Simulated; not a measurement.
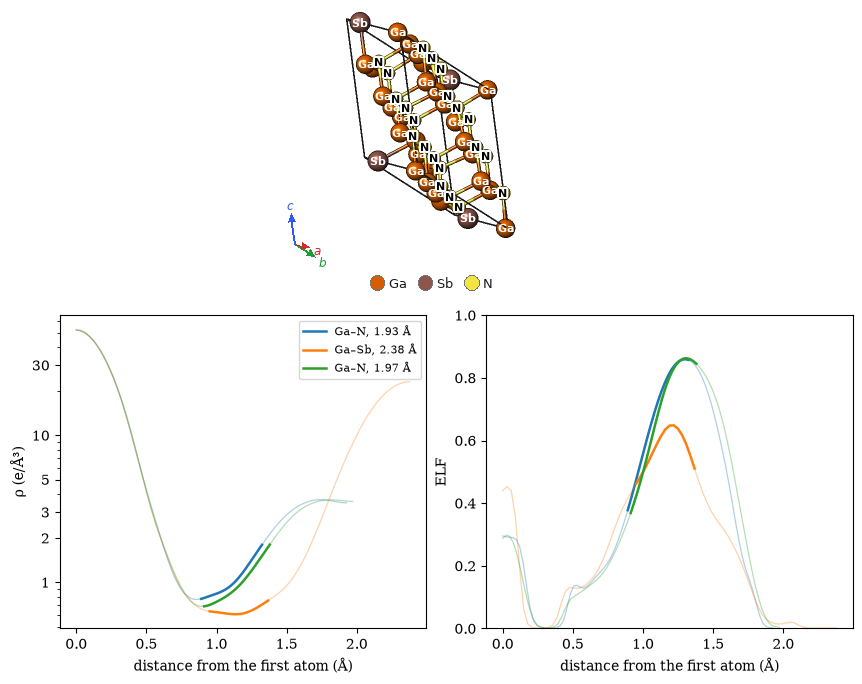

Figure. Ga16SbN15 (cell with a defect). Valence pseudo-density and ELF along straight lines between neighbouring atoms. Thin, pale parts lie inside the atomic spheres. The structure is drawn too.

The calculation used DFT PBE, scalar-relativistic, plane waves, PAW.

The density is the valence pseudo-density of a PAW calculation; it isn't the true density close to the nuclei.

> Compare the contacts.

Ga–N (1.93 Å): ρ is about 0.81 e/Å³ halfway; the ELF peaks at about 0.85 in the valence shell of N, 0.6 Å from its nucleus, and is about 0.50 at the midpoint.
Ga–Sb (2.38 Å): ρ is about 0.61 e/Å³ halfway; the ELF peaks at about 0.65 between the atoms.
Ga–N (1.97 Å): ρ at the midpoint is about 0.73 e/Å³; the ELF peaks at about 0.85 in the valence shell of N, 0.7 Å from its nucleus, and is about 0.50 at the midpoint.

A run of the PBE relaxation behind this (32 atoms in its input) took 48 s of wall time on 4 threads of Arm Neoverse V1, with a peak memory of 1 GiB. The host was shared, and the program was a development build.
